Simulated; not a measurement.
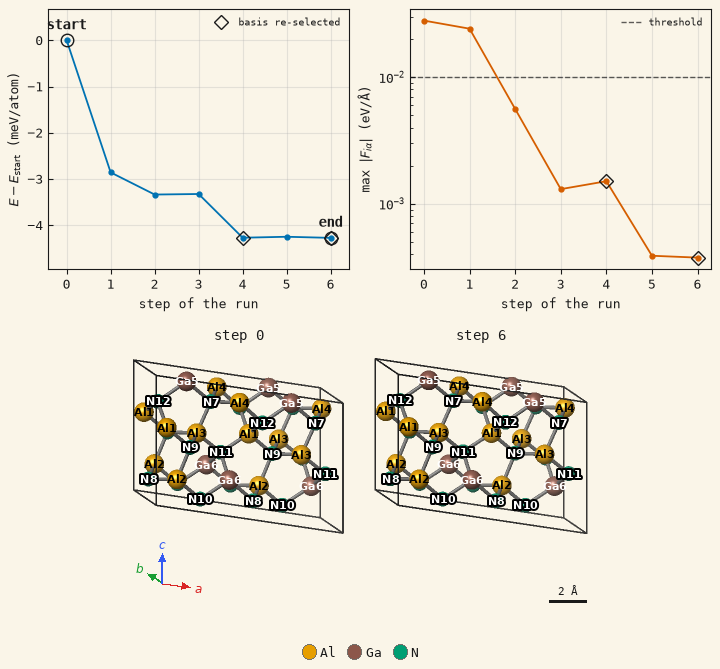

First and last geometry of a relaxation of a crystal of Al$_{2}$GaN$_{3}$ (set up in Cm), with the history of the run. Style: ball-and-stick. Shown: the conventional cell (2 times the calculation's cell), slightly off an axis. Lengths and directions refer to the drawn axes.

All numbers below come from an electronic-structure code, DFT PBE, scalar-relativistic, plane waves, PAW. Settings: plane-wave cutoff 420 eV; k-point mesh 8 × 8 × 4; occupations gaussian; smearing width 0.02 eV; no spin polarisation; cell and atoms relaxed; force threshold 0.01 eV/Å; at most 80 steps.

Read the history and describe the run.

Answer. It converged. The atoms keep their places relative to the cell (all moves are under 0.005 Å). The volume changes by +2.6 %, with a 11.479 → 11.579 Å (+0.9 %), b 3.132 → 3.158 Å (+0.8 %), c 7.414 → 7.479 Å (+0.9 %). Among the contacts that change: Ga5–N7 1.959 → 1.976 Å, Ga5–N12 1.946 → 1.963 Å, Al1–N11 1.878 → 1.895 Å, Al1–N9 1.909 → 1.925 Å. The space group stays Cm (No. 8). The energy falls by 4.3 meV per atom in 4 accepted moves (6 points after the start). The largest force component goes from 0.028 to 0.00038 eV/Å. The pressure goes from 5.03 to 0.00 GPa. At 2 points the geometry stayed and the basis and grid were re-selected for the new cell (energy shift of 0.9 meV per atom at most each time).

A run of the PBE cell relaxation behind this (12 atoms in its input) took 2.7 min of wall time on 2 threads of Arm Neoverse V1, with a peak memory of 0.67 GiB. Command: `dft run input.yaml --threads 2 --pin off --max-ram 5120MiB --backend cpu --events-out ev --progress --plain --runs-dir out`. The host was shared with other jobs. The program was a development build.
